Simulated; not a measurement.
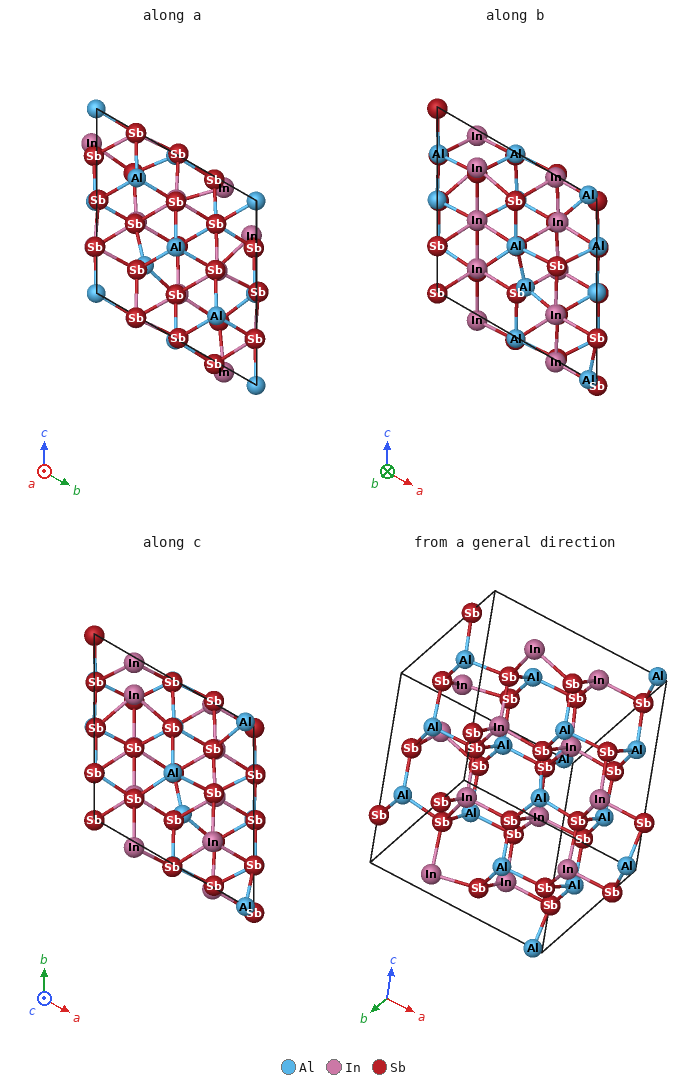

Drawn in the ball-and-stick manner and seen along the a axis, along the b axis, along the c axis and from a general direction. The frame is the simulation cell; atoms at its boundary are shown with their periodic copies.

The composition is Al$_{8}$In$_{8}$Sb$_{15}$.

Describe the coordination of Sb.

Answer. Each Sb has two Al and two In in a distorted tetrahedral arrangement.

What is the topology of the bonding, in broad terms?

Answer. The bonds build a three-dimensional framework.

Starting structure: a structure listed in the Materials Project, repeated into a supercell with a point defect put in. The atoms were relaxed in a fixed cell with DFT PBE, scalar-relativistic, plane waves, PAW.

Timing: the PBE relaxation behind this (31 atoms in its input) took 4.5 min on 4 threads of Arm Neoverse V1, with a peak memory of 4.3 GiB. The host was shared, so the time is rough. The program was a development build.
